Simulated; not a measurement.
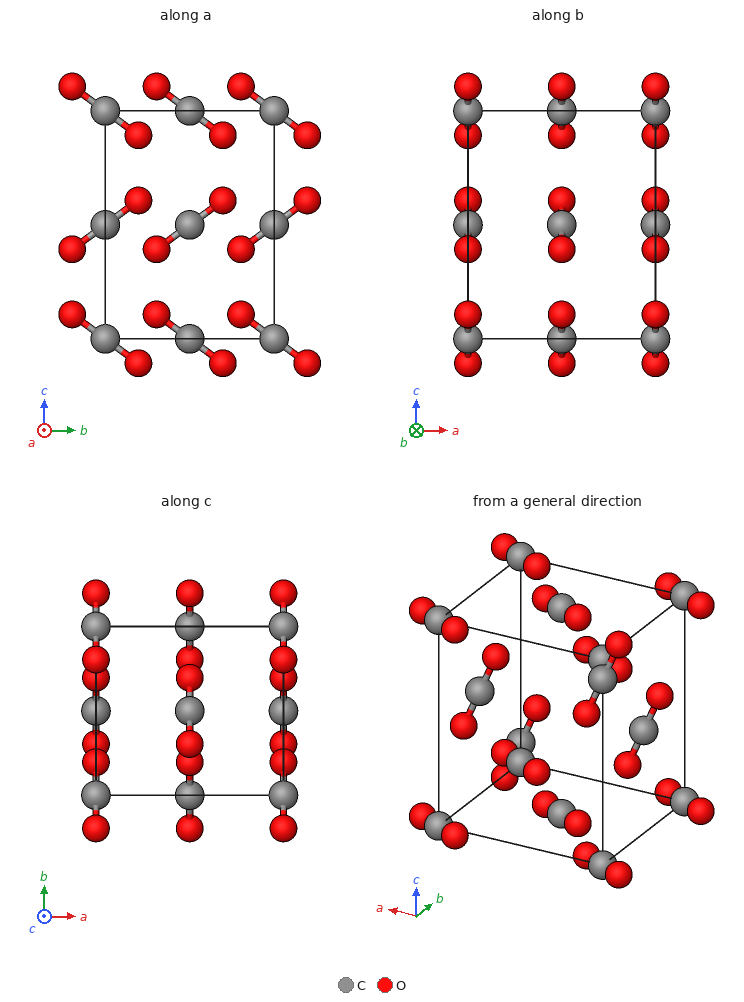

An orthographic ball-and-stick view of the structure, along the a axis, along the b axis, along the c axis and from a general direction. The frame is the conventional unit cell; atoms at its boundary are shown with their periodic copies. Finite groups of bonded atoms are drawn whole.

Cell constants: a = 5.29 Å, b = 4.76 Å, c = 6.43 Å, α = 90.00°, β = 90.00°, γ = 90.00°.

> Find the formula by counting the atoms in the cell.

CO2. The cell holds 4 C, 8 O, counting shared atoms by their share.

> Which Bravais lattice does it have?

Base-centred orthorhombic.

> What extended units do the bonds make?

The bonds build separate CO2 groups.

Origin of the cell: a structure listed in the Materials Project. Earlier steps of the study, as a rule a relaxation of our own, may have changed the cell and positions, so they can lie some per cent off the listed ones. A calculation with the program used it as input.

The LDA single point behind this (6 atoms in its input) took 1.9 s (wall time) on 4 threads of Arm Neoverse V1, with a peak memory of 0.38 GiB. The host was shared, so the time is rough. The program was a development build.
